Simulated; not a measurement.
Phonon calculation of ZnS

- system: ZnS (F-43m, 2 atoms in the cell)
- method: DFT PBEsol, scalar-relativistic, plane waves, PAW, no spin polarisation

The structure derives from an entry of the Crystallography Open Database. It belongs to a series of runs on one base structure; here: phonons at volume × 1.02.

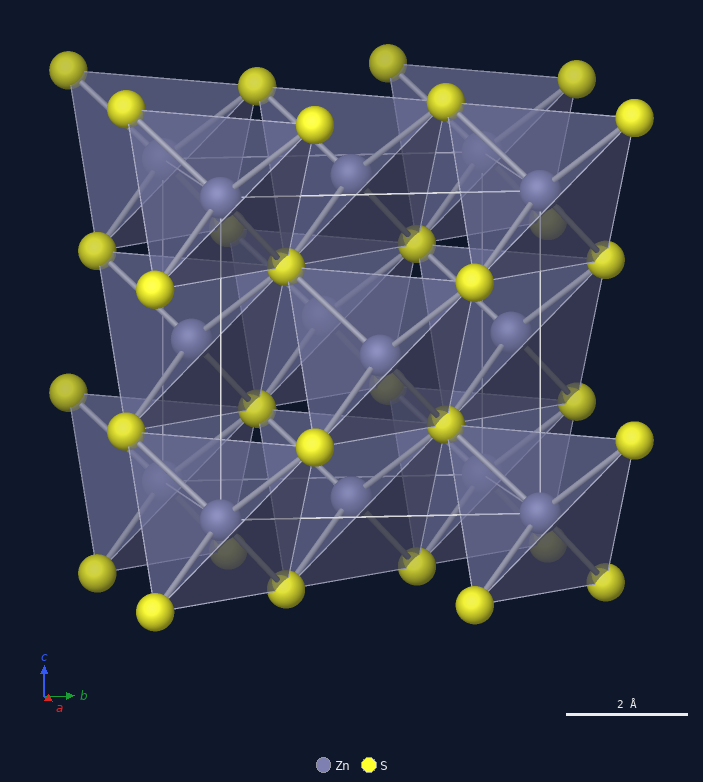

*The structure (polyhedral view of the cell 4 times as large as that of the calculation, set on its symmetry axes, seen slightly off an axis; polyhedra are completed across the faces of the cell).*

Summary

```csv
quantity,value
outcome,converged
space group (tolerance 0.01 Å),F-43m (216)
electrons treated,18
free energy,−4167.4368 eV
Fermi energy,5.773 eV
gap on the k-point mesh,2.00 eV
"ε∞ (xx, yy, zz)","6.10, 6.10, 6.10"
Born charges (mean of the diagonal),Zn1 (1.97 e); S2 (−1.97 e)
hardware,"1 thread of AMD EPYC (Zen 3), 64 GiB of memory available, shared host"
wall time,90 s
peak memory,0.66 GiB
```

The input
```yaml
crystal:
  lattice:
    - [0.0, 2.6959964067, 2.6959964067]
    - [2.6959964067, 0.0, 2.6959964067]
    - [2.6959964067, 2.6959964067, 0.0]
  atoms:
    - { symbol: Zn, position: [0.0, 0.0, 0.0] }
    - { symbol: S, position: [0.75, 0.75, 0.75] }
basis:
  ecutwfc: 420
kpoints:
  mp_grid: { grid: [10, 10, 10] }
hamiltonian:
  xc: pbesol
scf:
  occupations: { method: fixed }
output:
  eigenvalues: true
phonons:
  method: dfpt
  dielectric: true
  rigid_motions: translations
  eigenvectors: true
```

Launch command:
```bash
dft run input.yaml --threads 1 --pin off --max-ram 3072MiB --backend cpu --events-out ev --progress --plain --runs-dir out
```

The program's output
```
Engine: dft, x86_64-unknown-linux-gnu
Pseudopotentials: kind: paw
Pseudopotential: Zn, paw, valence charge 12, recommended cutoff 420 eV (normal), Zn.paw
Pseudopotential: S, paw, valence charge 6, recommended cutoff 420 eV (normal), S.paw
Functional definition: PBEsol
  exchange = pbesol_x
  correlation = pbesol_c
Crystal: 2 atoms, lattice volume = 39.191 Å³
Basis set: ecut = 420 eV, 749 PW (Γ), exchange–correlation on 54×54×54 points (8 copies of the dense FFT grid, shifted against one another)
Bands: 13, of which v1, the nominal top of the filled ones, is band 9 counted from 1 (8 counted from 0)
Symmetry: 24 space group operations
k-points: 171 of 1000 (irreducible under 4 space group operations, time reversal used)
Non-local potential: Zn, projectors of the file, l = 0: 2, l = 1: 2, l = 2: 3, l = 3: 1
Non-local potential: S, projectors of the file, l = 0: 2, l = 1: 2, l = 2: 2
PAW form: soft (Blöchl's): semilocal exchange-correlation on the pseudo side does not see the compensation charge
PAW frozen core: Zn, regenerated for the run's functional, and the local potential with it (the file was generated under x = pbe(κ = 0.804, μ = 0.2195149727645171), c = pbe(β = 0.06672455060314922))
PAW frozen core: S, regenerated for the run's functional, and the local potential with it (the file was generated under x = pbe(κ = 0.804, μ = 0.2195149727645171), c = pbe(β = 0.06672455060314922))
PAW one-centre angular grid: Zn, 590 points (default); XC on 64 Gauss nodes
PAW one-centre angular grid: S, 110 points (default); XC on 64 Gauss nodes
Initial density: superposition of atomic densities (neutral atoms: chi_scale 0, normalization atom), corrected by the library's trained network
Initial wavefunctions: pseudopotential atomic-orbital guess
Functional: x = pbesol(κ = 0.804, μ = 0.12345679012345678), c = pbesol(β = 0.046)
SCF iter   1: F=—  HF=-4167.441361 eV  |F-HF|=—  |Δ(HF+E_count)|=         —  Δρ=5.52e-3  dr2=1.42e-2  ethr=1.77e-3  ⟨swp⟩=4.9  Hψ=11847  notcnv=0  defer=330
preconditioner: auto → none  [insulator: Δε(μ)=1.945 eV  Ē_g=12.126 eV  n_scr=14 (ndim 8)  ℏωp=25.2 eV  f_vac=0.025  ε∞_Penn≈5.3]
SCF iter   2: F=—  HF=-4167.436785 eV  |F-HF|=—  |Δ(HF+E_count)|=   4.58e-3  Δρ=8.99e-4  dr2=1.61e-4  ethr=7.87e-5  ⟨swp⟩=3.0  Hψ=5482  notcnv=0  defer=334
SCF iter   3: F=—  HF=-4167.436810 eV  |F-HF|=—  |Δ(HF+E_count)|=   2.56e-5  Δρ=7.24e-4  dr2=1.13e-4  ethr=8.96e-7  ⟨swp⟩=2.0  Hψ=3935  notcnv=0  defer=334
SCF iter   4: F=—  HF=-4167.436824 eV  |F-HF|=—  |Δ(HF+E_count)|=   1.39e-5  Δρ=2.62e-4  dr2=2.18e-5  ethr=6.26e-7  ⟨swp⟩=2.0  Hψ=3783  notcnv=0  defer=219
SCF iter   5: F=—  HF=-4167.436818 eV  |F-HF|=—  |Δ(HF+E_count)|=   6.12e-6  Δρ=2.31e-5  dr2=1.00e-7  ethr=1.21e-7  ⟨swp⟩=2.0  Hψ=3591  notcnv=0
SCF iter   6: F=—  HF=-4167.436818 eV  |F-HF|=—  |Δ(HF+E_count)|=   2.52e-7  Δρ=4.14e-6  dr2=3.98e-9  ethr=5.58e-10  ⟨swp⟩=2.0  Hψ=3644  notcnv=0
SCF iter   7: F=-4167.436818 eV  HF=-4167.436818 eV  |F-HF|=3.09e-11  |Δ(HF+E_count)|=   3.56e-9  Δρ=2.40e-7  dr2=1.29e-11  ethr=1.00e-12  ⟨swp⟩=6.0  Hψ=14769  notcnv=0
SCF 1 converged in 7 iterations: F = -4167.436818 eV  dr2 = 1.29e-11
  greatest PAW one-centre occupation: 0.983 electrons in one spin orbital (limit 2), on the Zn atom at site 0 (counted from 0), in its partial waves of l = 2
NSCF: frozen V_eff on 2 k-points
DFPT response loops at Γ: preconditioner auto → none (the input reference at scf.mixing.eps_inf says where Resta's filter doesn't serve); β = 0.50; Broyden in place of MSR1
── the response to a field inside a basis, on 10×10×10 k-points: an SCF that follows is theirs, and a resumed run solves both again ──
Bands: 10, of which v1, the nominal top of the filled ones, is band 9 counted from 1 (8 counted from 0)
k-points: 110 of 1000 (irreducible under 6 space group operations, time reversal used)
Initial density: handed on by an earlier stage of this run
Initial wavefunctions: pseudopotential atomic-orbital guess (no wavefunctions were taken with the density)
Eigensolver: Dense (110 Hₖ)
SCF iter   1: F=—  HF=-4167.436402 eV  |F-HF|=—  |Δ(HF+E_count)|=         —  Δρ=2.00e-4  dr2=4.79e-6  ethr=1.00e-1
preconditioner: auto → none  [insulator: Δε(μ)=2.235 eV  Ē_g=9.830 eV  n_scr=14 (ndim 8)  ℏωp=25.2 eV  f_vac=0.020  ε∞_Penn≈7.6]
SCF iter   2: F=—  HF=-4167.436400 eV  |F-HF|=—  |Δ(HF+E_count)|=   1.47e-6  Δρ=2.29e-4  dr2=9.43e-6  ethr=2.66e-8
SCF iter   3: F=—  HF=-4167.436402 eV  |F-HF|=—  |Δ(HF+E_count)|=   1.27e-6  Δρ=8.21e-5  dr2=2.12e-6  ethr=2.66e-8
SCF iter   4: F=-4167.436400 eV  HF=-4167.436400 eV  |F-HF|=1.10e-8  |Δ(HF+E_count)|=   1.70e-6  Δρ=1.02e-5  dr2=2.55e-8  ethr=1.18e-8
SCF 1 converged in 4 iterations: F = -4167.436400 eV  dr2 = 2.55e-8
DFPT response loops at Γ: mixed as the last ones told, above
SCF converged after 7 iterations
Free energy (F): -4167.436818 eV
Harris-Foulkes:  -4167.436818 eV  (|F-HF|=3.09e-11)
Internal energy: -4167.436818 eV  (E = F + TS)
E sigma→0 (E₀):  -4167.436818 eV
Fermi energy:    5.773446 eV
--- Per-component energies (eV) ---
  E_band       = 3.844188
  E_kinetic    = 238.098534
  E_local      = -2037.355367  (includes V_loc(G=0)·N_el)
  E_nonlocal   = 644.017115
  E_hartree    = 850.169599
  E_xc         = -231.815973
  E_vxc        = -139.926371  (∫ρ·V_xc dr)
  E_paw        = -2375.239276  (= ΣΔE_a)
  E_vpaw       = -401.328596  (= ΣTr[D̂ρ^β])
  E_aug_tail   = -0.000368  (compensation charges beyond the density's cutoff)
  E_ewald      = -1256.170388
  E_core_change = 0.859304  (= ΣΔE_core)
  E_smearing   = -0.000000  (= −TS)
  E_closure    = 0.000000  (closes the sum)
  Σ components = -4167.436818   (vs F -4167.436818, Δ=0.00e0)
--- Band table (eV; the first three rows and the last of 171) ---
  k-point 0: bands = ["-7.4277", "-0.6273", "-0.6273", "-0.6273", "-0.1202", "-0.1202", "5.7734", "5.7734", "5.7734", "7.7741", "12.0423", "12.0423", "12.0423"]
  k-point 1: bands = ["-7.3501", "-0.6288", "-0.6133", "-0.6133", "-0.1216", "-0.1216", "4.9568", "5.6735", "5.6735", "8.4040", "11.9485", "12.2152", "12.2152"]
  k-point 2: bands = ["-7.1354", "-0.6148", "-0.5787", "-0.5787", "-0.1218", "-0.1218", "3.5775", "5.4313", "5.4313", "9.0548", "12.1795", "12.5574", "12.5574"]
  k-point 170: bands = ["-6.1745", "-0.4974", "-0.3718", "-0.1678", "-0.1568", "0.2463", "1.0918", "2.7465", "3.4699", "11.2019", "11.7316", "13.1759", "14.5768"]
--- Phonons (Γ-DFPT): 2 representative perturbations + reference, on 171 of 1000 k-points (Σ response iterations 6) ---
  k mesh reduced under 4 symmetry operations, with k and −k counted as one. Each operation leaves every solved perturbation unchanged. A smaller set is not considered because the run solves the response to a homogeneous field
  ASR residual: 1.392e-4 → 0.000e0 eV/Å²; symmetrization residual: 1.307e-6 eV/Å²
  ASR residual per site (eV/Å²): 4.73e-5 1.39e-4
  Γ frequencies (cm⁻¹): 0.00 0.00 0.00 269.15 269.15 269.15
  ε∞ (high-frequency dielectric tensor):
        6.104406    -0.000000    -0.000000
       -0.000000     6.104406     0.000000
       -0.000000     0.000000     6.104406
  ε⁰ (static dielectric tensor: ions relaxed, cell fixed):
        9.245887    -0.000000     0.000000
       -0.000000     9.245887     0.000000
        0.000000     0.000000     9.245887
  ε⁰ − ε∞ (ionic part):
        3.141481    -0.000000     0.000000
       -0.000000     3.141481     0.000000
        0.000000     0.000000     3.141481
  softest optical mode at Γ: 269.15 cm⁻¹; the repairs (sum rule, projections) moved no ω² at Γ by more than (1.12 cm⁻¹)²
  Born effective charges Z* (e; rows j = field, columns β = displacement):
    site 0:
         1.97461   -0.00000    0.00000
         0.00000    1.97461    0.00000
         0.00000    0.00000    1.97461
    site 1:
        -1.97461    0.00000   -0.00000
        -0.00000   -1.97461   -0.00000
        -0.00000   -0.00000   -1.97461
  Z* charge neutrality: 2.960e-4 e pre-enforcement
  solved inside a basis spanned on kpoints, on 10×10×10 k-points, its susceptibility summed on 14×14×14: ε∞ is read to err by 1.6e-2, Z* by 1.3e-2 e (field_mesh: kpoints solves on kpoints); Z* is corrected for what the basis lacks
  optical modes at Γ without the LO–TO term, one row a degenerate level:
      ω (cm⁻¹)  modes    IR ((D/Å)²/amu)
        269.15      3            12.5451
  optical modes at Γ + LO–TO along q̂ = [1.0000, 0.0000, 0.0000]:
      ω (cm⁻¹)  modes    IR ((D/Å)²/amu)
        269.15      2             8.3634
        331.24      1             4.1817
  optical modes at Γ + LO–TO along q̂ = [0.0000, 1.0000, 0.0000]:
      ω (cm⁻¹)  modes    IR ((D/Å)²/amu)
        269.15      2             8.3634
        331.24      1             4.1817
  optical modes at Γ + LO–TO along q̂ = [0.0000, 0.0000, 1.0000]:
      ω (cm⁻¹)  modes    IR ((D/Å)²/amu)
        269.15      2             8.3634
        331.24      1             4.1817
```

File optical_modes.tsv
```
# format = dft-optical-modes/1
# cell_volume_ang3 = 3.919114236661358e1
# eps_inf = 6.1044058321810315e0 -2.7755575615628914e-17 -2.1973164029039556e-17 -2.7755575615628914e-17 6.1044058321810315e0 1.0177044392397268e-16 -2.1973164029039556e-17 1.0177044392397268e-16 6.1044058321810315e0
# One row of degenerate optical modes each, rigid motions of the cell and of its bodies left out; wavenumber_inv_cm is that of the modes' mean omega^2, negative where that is. nan stands for what is not given.
# A row whose q is 0 0 0 is without the LO-TO term; the others hold that term of the approach to the zone centre along q, a Cartesian unit vector.
# oscillator_strength: the sum of Re conj(p) p^T over the row's modes, p that of Z* e/sqrt(mass) over the atoms, about the cell's centre of mass, e the mode's unit eigenvector; ir_intensity: its trace, 23.0708 in its unit to 1 in that of the other. The rows at q 0 0 0 hold the undamped dielectric function at nu cm^-1, of a cell of V A^3: eps_inf + (4.92064e7/V) sum oscillator_strength/(nu_row |nu_row| - nu^2). That is of the vibrations: a cell of net charge Q e and mass M amu holds -(4.92064e7/V) Q^2/(M nu^2) besides, of its free fall, and where the turns of a body are left out the sum lacks their strength.
# q_x	q_y	q_z	wavenumber_inv_cm	degeneracy	ir_intensity[(D/angstrom)^2/amu]	oscillator_strength_xx[e^2/amu]	oscillator_strength_xy[e^2/amu]	oscillator_strength_xz[e^2/amu]	oscillator_strength_yy[e^2/amu]	oscillator_strength_yz[e^2/amu]	oscillator_strength_zz[e^2/amu]
0e0	0e0	0e0	2.691503261072478e2	3	1.2545092858968822e1	1.8125518224076834e-1	-2.7213097928990886e-22	2.238134759878278e-18	1.8125518224076817e-1	5.551115123125783e-17	1.812551822407683e-1
1e0	0e0	0e0	2.6915032610724785e2	2	8.363395239312547e0	7.052824627450835e-35	-3.1848395609810686e-18	1.6249329532069017e-18	1.8125518224076817e-1	1.3877787807814457e-17	1.812551822407683e-1
1e0	0e0	0e0	3.3124361031802084e2	1	4.181697619656275e0	1.8125518224076834e-1	3.184567430001779e-18	6.132018066713769e-19	5.595133662306451e-35	1.0773664385219932e-35	2.0745142348844037e-36
0e0	1e0	0e0	2.6915032610724785e2	2	8.36339523931255e0	1.8125518224076834e-1	3.184567430001779e-18	2.2381347598782796e-18	5.595133662306451e-35	1.6212988314607995e-30	1.8125518224076834e-1
0e0	1e0	0e0	3.3124361031802084e2	1	4.181697619656273e0	5.596089945564416e-35	-3.184839560981069e-18	-7.088319369141573e-35	1.812551822407682e-1	4.034095264248572e-18	8.978460312056333e-35
0e0	0e0	1e0	2.691503261072478e2	2	8.363395239312547e0	1.8125518224076834e-1	-2.721309792908718e-22	6.132018066713797e-19	1.8125518224076817e-1	-1.5875757962495571e-16	1.3905447995053718e-31
0e0	0e0	1e0	3.312436103180207e2	1	4.181697619656273e0	1.4567346818864104e-35	2.1810248140703157e-33	1.6249329532068971e-18	3.2654328195375345e-31	2.4328514562140067e-16	1.812551822407682e-1
```

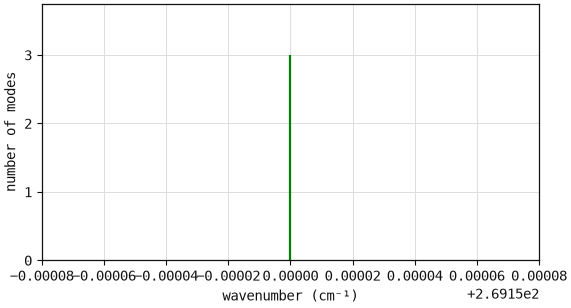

*Optical phonons at the zone centre (no LO–TO term); neighbouring modes closer than 3 cm⁻¹ are counted in one stick.*

3 modes from 269 to 269 cm⁻¹, none imaginary.
